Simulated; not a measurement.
**Single-point calculation, with input and output: WSi$_{2}$**

System: WSi$_{2}$ (slab, 9 atoms in the cell).
Method: DFT r2SCAN, scalar-relativistic, plane waves, PAW, no spin polarisation.

The structure derives from an entry of the Crystallography Open Database. It belongs to a series of runs on one base structure; here: (0 0 1) slab cut from the bulk. Figures and captions count atoms from 1; the log counts them from 0 in places.

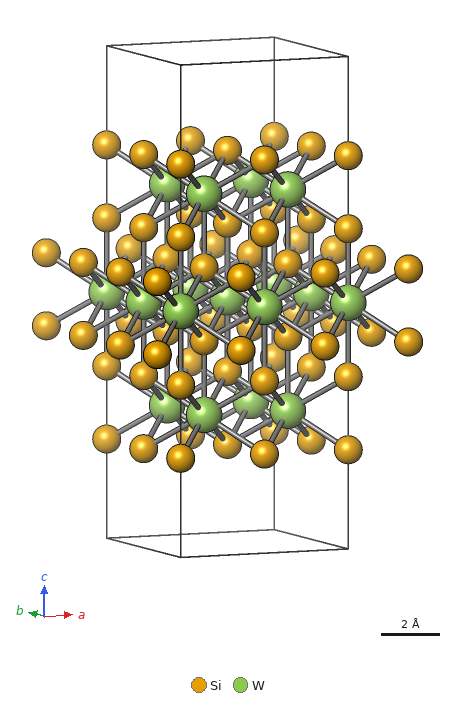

Fig. 1: The input geometry (ball-and-stick view of the 2 × 2 repeat of the cell, with the vacuum cut short, seen slightly off an axis; bonded neighbours outside the cell are drawn too).

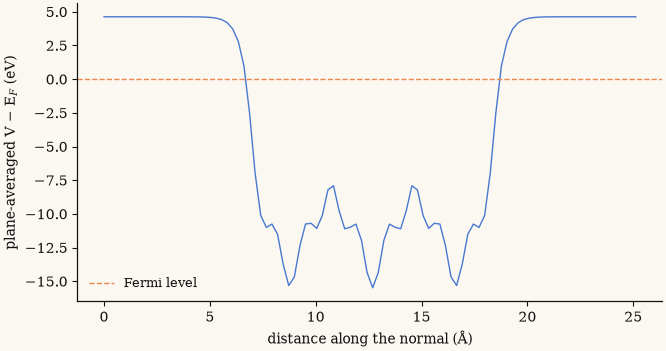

Fig. 2: Plane average of the electrostatic potential energy of an electron across the cell, from the Fermi level. The vacuum level lies 4.63 eV above the Fermi level.

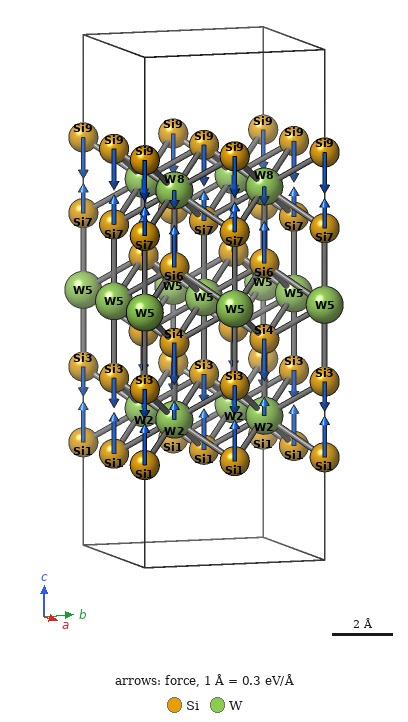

Fig. 3: Forces on the atoms as blue arrows (ball-and-stick view of the 2 × 2 repeat of the cell, with the vacuum cut short, seen slightly off an axis; atoms are numbered from 1 in the order of the input). The largest act on Si4, Si6 (0.44 eV/Å); Si1, Si9 (0.43 eV/Å); Si3, Si7 (0.31 eV/Å); W2, W8 (0.20 eV/Å). The geometry is not a stationary point of this energy.

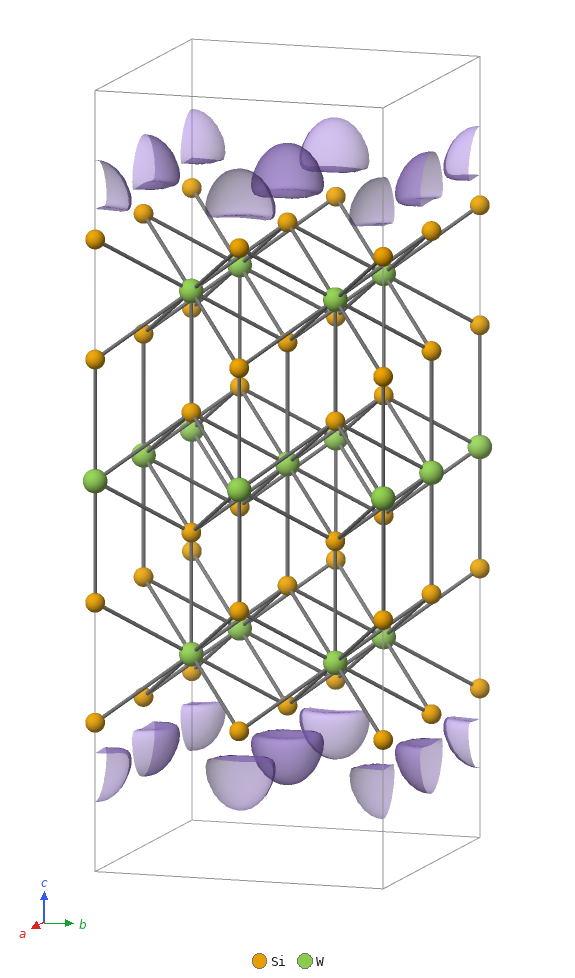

Fig. 4: Isosurface of the electron localisation function at 0.85 (purple), seen slightly off an axis. Core shells and regions of very low density are left out. Sticks mark near contacts. Counts are for one cell; the picture repeats the cell along the surface.  Values along the shortest contacts: Si–W (2.61 Å): the ELF is about 0.50 at the midpoint. The fields are those of the smooth PAW valence density.

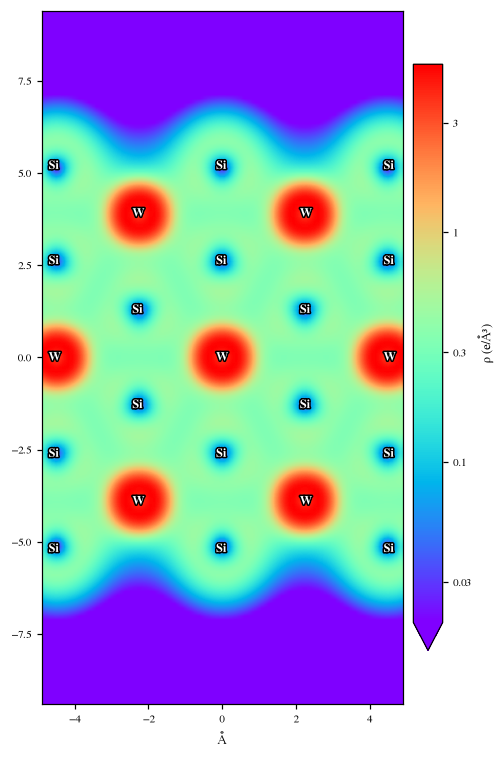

Fig. 5: Valence pseudo-density on the (11̄0) plane of the calculation cell, a cut from vacuum to vacuum. Si–W (2.61 Å): the density is about 0.43 e/Å³ at the midpoint. The density dies away to nearly zero in the vacuum.

The input that produced these results follows, with the program's output.

## Input file
```yaml
crystal:
  lattice:
    - [3.2112931008, 0.0, 0.0]
    - [0.0, 3.2112931008, 0.0]
    - [0.0, 0.0, 25.3828727967]
  atoms:
    - { symbol: Si, position: [0.0, 0.0, 0.295474829] }
    - { symbol: W, position: [0.5, 0.5, 0.3462621576] }
    - { symbol: Si, position: [0.0, 0.0, 0.3970494862] }
    - { symbol: Si, position: [0.5, 0.5, 0.4492126714] }
    - { symbol: W, position: [0.0, 0.0, 0.5] }
    - { symbol: Si, position: [0.5, 0.5, 0.5507873286] }
    - { symbol: Si, position: [0.0, 0.0, 0.6029505138] }
    - { symbol: W, position: [0.5, 0.5, 0.6537378424] }
    - { symbol: Si, position: [0.0, 0.0, 0.704525171] }
basis:
  ecutwfc: 500
kpoints:
  mp_grid: { grid: [11, 11, 1] }
hamiltonian:
  xc: r2scan
scf:
  occupations: { method: gaussian, width: 0.1 }
output:
  forces: true
  stress: true
  eigenvalues: true
  write_density: true
  write_potential: true
  elf: true
  volumetric_format: npy
efield:
  axis: 3
  dipole_correction: true
  ramp_width: 0.04
```

Run as:
```bash
dft run input.yaml --threads 1 --pin off --max-ram 2560MiB --backend cpu --events-out ev --progress --plain --runs-dir out
```

## Output
```
Engine: dft, x86_64-unknown-linux-gnu
Pseudopotentials: kind: paw
Pseudopotential: Si, paw, valence charge 4, recommended cutoff 500 eV (meta_gga), Si.paw
Pseudopotential: W, paw, valence charge 14, recommended cutoff 500 eV (meta_gga), W.paw
Functional definition: r2SCAN
  parameter k0 = 0.174
  parameter k1 = 0.065
  parameter a1 = 4.9479
  exchange = r2scan_x(k0 = k0, k1 = k1, a1 = a1)
  correlation = r2scan_c
Crystal: 9 atoms, lattice volume = 261.758 Å³
Basis set: ecut = 500 eV, 6601 PW (Γ), exchange–correlation on 96×96×768 points (64 copies of the dense FFT grid, shifted against one another)
Bands: 42, of which v1, the nominal top of the filled ones, is band 33 counted from 1 (32 counted from 0)
Symmetry: 8 space group operations
k-points: 21 of 121
Non-local potential: Si, projectors of the file, l = 0: 2, l = 1: 2, l = 2: 2
Non-local potential: W, projectors of the file, l = 0: 3, l = 1: 2, l = 2: 2, l = 3: 1
PAW form: soft (Blöchl's): semilocal exchange-correlation on the pseudo side does not see the compensation charge
PAW frozen core: Si, regenerated for the run's functional (the file was generated under x = pbe(κ = 0.804, μ = 0.2195149727645171), c = pbe(β = 0.06672455060314922))
PAW frozen core: W, regenerated for the run's functional (the file was generated under x = pbe(κ = 0.804, μ = 0.2195149727645171), c = pbe(β = 0.06672455060314922))
PAW one-centre angular grid: Si, 302 points (default); XC on 160 Gauss nodes
PAW one-centre angular grid: W, 590 points (default); XC on 160 Gauss nodes
Initial density: superposition of atomic densities (neutral atoms: chi_scale 0, normalization atom), corrected by the library's trained network
Initial wavefunctions: pseudopotential atomic-orbital guess
Functional: x = r2scan, c = r2scan; τ floored in thin density (d = 2e-4 eV/Å³)
SCF iter   1: F=—  HF=-35025.483241 eV  |F-HF|=—  |Δ(HF+E_count)|=         —  Δρ=8.51e-3  dr2=5.37e-1  dr2_τ=2.50e-1  ethr=1.77e-3  p=0.000 e·Å  D=1.22e-13 V/Å  ΔV_dip=-0.00 eV  dr2_dipole=7.24e-8  V_vac-E_F(+/−)=5.06/5.07 eV  ⟨swp⟩=10.9  Hψ=5336  notcnv=0
efield: sawtooth ramp at fractional position 0.9800 (placed from the atoms, in the widest stretch of the axis that holds none; the zero of the levels goes with the place), width 0.0400; the density the first Hamiltonian is built on has a dipole p = 0.000 e·Å; the dipole correction subtracts the counter field D = 1.22e-13 V/Å, which shifts the + side's vacuum level by -0.00 eV against the − side's; the planar-averaged density in the ramp window peaks in size at 3.4e-5 e/Å³
preconditioner: auto → LDOS  [metal: Δε(μ)=0.035 eV  Ē_g=7.348 eV  σ=0.100 eV  W_gap=0.20  n_scr=44 (ndim 8)  ℏωp=14.9 eV  f_vac=0.452  D(μ)=2.23/eV (n_scr^D=10)  β→1.0]
SCF iter   2: F=—  HF=-35025.696029 eV  |F-HF|=—  |Δ(HF+E_count)|=   2.13e-1  Δρ=8.33e-3  dr2=7.37e-1  dr2_τ=4.39e-2  ethr=8.14e-4  p=0.000 e·Å  D=8.60e-6 V/Å  ΔV_dip=-0.00 eV  dr2_dipole=5.24e-11  V_vac-E_F(+/−)=4.56/4.56 eV  ⟨swp⟩=3.7  Hψ=1748  notcnv=0  defer=53
SCF iter   3: F=—  HF=-35025.613151 eV  |F-HF|=—  |Δ(HF+E_count)|=   8.29e-2  Δρ=1.64e-3  dr2=4.93e-3  dr2_τ=1.06e-3  ethr=8.14e-4  p=-0.000 e·Å  D=-2.95e-6 V/Å  ΔV_dip=0.00 eV  dr2_dipole=8.99e-9  V_vac-E_F(+/−)=4.67/4.67 eV  ⟨swp⟩=2.8  Hψ=1338  notcnv=0  defer=53
SCF iter   4: F=—  HF=-35025.615424 eV  |F-HF|=—  |Δ(HF+E_count)|=   2.27e-3  Δρ=5.06e-4  dr2=1.80e-3  dr2_τ=7.50e-5  ethr=7.47e-6  p=-0.000 e·Å  D=-3.25e-7 V/Å  ΔV_dip=0.00 eV  dr2_dipole=3.44e-11  V_vac-E_F(+/−)=4.64/4.64 eV  ⟨swp⟩=3.1  Hψ=1759  notcnv=0  defer=53
SCF iter   5: F=—  HF=-35025.615592 eV  |F-HF|=—  |Δ(HF+E_count)|=   1.68e-4  Δρ=1.26e-4  dr2=1.48e-4  dr2_τ=1.95e-6  ethr=2.73e-6  p=0.000 e·Å  D=1.82e-7 V/Å  ΔV_dip=-0.00 eV  dr2_dipole=1.93e-11  V_vac-E_F(+/−)=4.63/4.63 eV  ⟨swp⟩=2.2  Hψ=1276  notcnv=0  defer=53
SCF iter   6: F=—  HF=-35025.615598 eV  |F-HF|=—  |Δ(HF+E_count)|=   6.16e-6  Δρ=5.15e-5  dr2=2.64e-5  dr2_τ=1.60e-6  ethr=2.24e-7  p=-0.000 e·Å  D=-1.62e-7 V/Å  ΔV_dip=0.00 eV  dr2_dipole=2.42e-11  V_vac-E_F(+/−)=4.63/4.63 eV  ⟨swp⟩=3.2  Hψ=1616  notcnv=0  defer=53
SCF iter   7: F=—  HF=-35025.615777 eV  |F-HF|=—  |Δ(HF+E_count)|=   1.79e-4  Δρ=1.34e-5  dr2=6.95e-7  dr2_τ=4.31e-8  ethr=4.00e-8  p=-0.000 e·Å  D=-8.58e-8 V/Å  ΔV_dip=0.00 eV  dr2_dipole=6.43e-12  V_vac-E_F(+/−)=4.63/4.63 eV  ⟨swp⟩=2.1  Hψ=1286  notcnv=0  defer=53
SCF iter   8: F=-35025.615778 eV  HF=-35025.615778 eV  |F-HF|=9.01e-9  |Δ(HF+E_count)|=   3.62e-7  Δρ=3.21e-6  dr2=7.54e-8  dr2_τ=1.64e-9  ethr=1.52e-10  p=-0.000 e·Å  D=-9.63e-9 V/Å  ΔV_dip=0.00 eV  dr2_dipole=1.05e-11  V_vac-E_F(+/−)=4.63/4.63 eV  ⟨swp⟩=24.5  Hψ=9490  notcnv=0
SCF 1 converged in 8 iterations: F = -35025.615778 eV  dr2 = 7.54e-8
  greatest PAW one-centre occupation: 0.999 electrons in one spin orbital (limit 2), on the W atom at site 7 (counted from 0), in its partial waves of l = 0
WARN: The output density's exchange-correlation potential varies sharply where the density is thin. Do not read a vacuum level from v_tot or v_xc, or from such a field of the output density. On a cell that repeats whose density bears no net charge and no dipole along the vacuum's axis use v_es (v_loc + v_h of the components); under efield.dipole_correction with no amplitude use v_es + v_field, which holds any external_charges[].barrier, or the levels of the report's work_function block, which leave it out; under a non-zero efield.amplitude the vacuum is tilted and has no level; on a cell that repeats and bears such a dipole with no correction it is tilted too, and efield.dipole_correction with no amplitude gives each side of its ramp a level where efield: is served; in a cell that repeats whose density bears a net charge (total_charge, or a fill off its count) it is curved and has none; of a slab under crystal.periodic whose density bears no net charge use v_es, which has a level on each side, short of where the two are joined; of another it falls or rises all the way out and has none; of a slab beside external_charges read slab_vacuum_level instead, which it has where they leave it neutral. The grid or the basis barely resolves most such structure, and the values can differ between equally converged runs; as a rule a tighter scf.convergence.dr2_threshold does not remove it. Where the density itself ripples (under the LDA too) a higher basis.ecutwfc lessens it. The files hold the spikes' plane waves up to the density's cutoff. Files: v_tot_of_output_density and the like, and their columns of v_z.tsv (output.write_potential); v_xc_of_output_density and the like, and their columns of v_comp_z.tsv (output.write_potential_components). Measured: with its Gaussian average of σ = 0.25 Å subtracted twice, the exchange-correlation potential is over 0.1 eV at 855 of the grid points where the equally averaged density (valence and model cores) is under 1e-3 e/Å³, and 1.18 eV at the most among them, at an averaged density of 5.7e-9 e/Å³. The input density's (outcome.potential() and, of a run that writes arrays, v_tot and v_xc) is over 0.1 eV, so measured, at 790 points of its own thin density, 0.512 eV at the most. See output.write_potential in the manual, Limitations
SCF converged after 8 iterations
Free energy (F): -35025.615778 eV
Harris-Foulkes:  -35025.615778 eV  (|F-HF|=9.01e-9)
Internal energy: -35025.602036 eV  (E = F + TS)
E sigma→0 (E₀):  -35025.608907 eV
Entropy (-TS):   -0.013742 eV (-1.527 meV/atom)
Fermi energy:    5.224621 eV
Dipole field:    D = 0.000004 V/Å  (p = 0.000005 e·Å, saw-weighted, corrected)
Work function:   Φ+ = 4.6271 eV   Φ− = 4.6272 eV
Levels:          The Fermi level and band energies are counted from a zero that moves with the ramp; work functions are not
--- Per-component energies (eV) ---
  E_band       = -1022.773412
  E_kinetic    = 1616.098173
  E_local      = -51361.303025  (includes V_loc(G=0)·N_el)
  E_nonlocal   = 150.948273
  E_hartree    = 25012.885400
  E_xc         = -1063.708956
  E_vxc        = -1091.884087  (∫ρ·V_xc dr)
  E_paw        = -28897.059745  (= ΣΔE_a)
  E_vpaw       = -416.325307  (= ΣTr[D̂ρ^β])
  E_aug_tail   = -0.000135  (compensation charges beyond the density's cutoff)
  E_vtau       = 53.950893  (kinetic-family band-sum trace: ∫τ·v_τ [+ j·A + Jᵃ·Aᵃ] dr)
  E_efield     = 0.000000  (sawtooth field / dipole correction)
  E_vefield    = 0.000000  (∫n·V_field dr)
  E_ewald      = 19518.760424
  E_core_change = -2.222444  (= ΣΔE_core)
  E_smearing   = -0.013742  (= −TS)
  E_closure    = -0.000000  (closes the sum)
  Σ components = -35025.615778   (vs F -35025.615778, Δ=0.00e0)
--- Forces (eV/Å), atoms counted from 1 ---
  atom   1  Si     0.00000000     0.00000000     0.42868215
  atom   2  W     -0.00000000     0.00000000     0.19839723
  atom   3  Si     0.00000000     0.00000000    -0.31133787
  atom   4  Si     0.00000000     0.00000000    -0.43506528
  atom   5  W      0.00000000     0.00000000    -0.00002361
  atom   6  Si    -0.00000000     0.00000000     0.43507016
  atom   7  Si    -0.00000000     0.00000000     0.31134853
  atom   8  W     -0.00000000     0.00000000    -0.19837941
  atom   9  Si    -0.00000000     0.00000000    -0.42868738
  max |Σ_I F_I| component: 4.53e-6 eV/Å
--- Stress (GPa, compression-positive) ---
       -1.176716       0.000000      -0.000000
        0.000000      -1.176716       0.000000
       -0.000000       0.000000      -1.989016
  P = ⅓ Tr σ = -1.4475 GPa (-14.475 kbar)
--- Band table (eV; the first three rows and the last of 21) ---
  k-point 0: bands = ["-70.3174", "-70.3174", "-70.2483", "-34.0040", "-34.0033", "-33.9356", "-33.9356", "-33.9356", "-33.9356", "-33.9246", "-33.9033", "-33.9033", "-9.1425", "-8.2275", "-6.5924", "-5.3888", "-3.5552", "-1.1187", "-0.5338", "1.5420", "1.8139", "1.9720", "2.6264", "2.6264", "2.7144", "3.0142", "3.3686", "3.3686", "4.6469", "4.6469", "5.7842", "5.7842", "6.0381", "6.1196", "6.1333", "6.1815", "6.3075", "7.2121", "7.2121", "8.2501", "8.2501", "8.4867"]
  k-point 1: bands = ["-70.3168", "-70.3168", "-70.2476", "-34.0018", "-34.0011", "-33.9546", "-33.9546", "-33.9338", "-33.9337", "-33.9225", "-33.9223", "-33.9014", "-9.0025", "-8.0958", "-6.4378", "-5.2816", "-3.4652", "-1.0981", "-0.4398", "1.2854", "1.5767", "1.9657", "2.1812", "2.6897", "2.7073", "2.9105", "3.3098", "3.3940", "4.3978", "4.6800", "5.1331", "5.4200", "5.4427", "5.7392", "6.0570", "6.4734", "6.8369", "7.1400", "7.7965", "7.9535", "8.5806", "9.0132"]
  k-point 2: bands = ["-70.3149", "-70.3149", "-70.2457", "-34.0052", "-34.0052", "-33.9957", "-33.9954", "-33.9736", "-33.9289", "-33.9288", "-33.9163", "-33.8964", "-8.5894", "-7.7099", "-5.9886", "-4.9668", "-3.2224", "-1.1721", "-0.2047", "0.2611", "0.7401", "1.7824", "1.8741", "2.5940", "2.9262", "2.9496", "3.0368", "3.3580", "3.8720", "4.3643", "4.3970", "4.6394", "4.9583", "5.7672", "5.8494", "6.5161", "7.1781", "7.3017", "7.6008", "8.5357", "8.9235", "9.3361"]
  k-point 20: bands = ["-70.3007", "-70.3007", "-70.2314", "-34.1320", "-34.1320", "-34.1315", "-34.1315", "-34.1019", "-34.1014", "-33.9517", "-33.9517", "-33.8718", "-4.6824", "-4.4185", "-4.3593", "-2.3306", "-1.8406", "-1.7645", "-1.2794", "-0.6163", "-0.3679", "0.4521", "0.7712", "1.1594", "1.2751", "1.2823", "1.2878", "2.3748", "2.5819", "2.9022", "3.1624", "3.3741", "3.8726", "5.3942", "6.6683", "7.6666", "8.3755", "8.4359", "8.5442", "8.6969", "8.7370", "9.1589"]
```

## Key numbers

```csv
quantity,value
outcome,converged
electrons treated,66
free energy,−35025.6158 eV
"work function, top face",4.63 eV
"work function, bottom face",4.63 eV
Fermi energy,5.225 eV
gap on the k-point mesh,none (metallic)
work function (upper face),4.63 eV
largest force (length of the vector),0.435 eV/Å
hardware,"1 thread of Intel Xeon @ 2.50GHz (Skylake/Cascade Lake), 32 GiB of memory available, shared host"
wall time,58 s
peak memory,0.96 GiB
```

Warnings of the run: the exchange-correlation potential is rough where the density is thin. Spin–orbit coupling is left out, which matters for W.
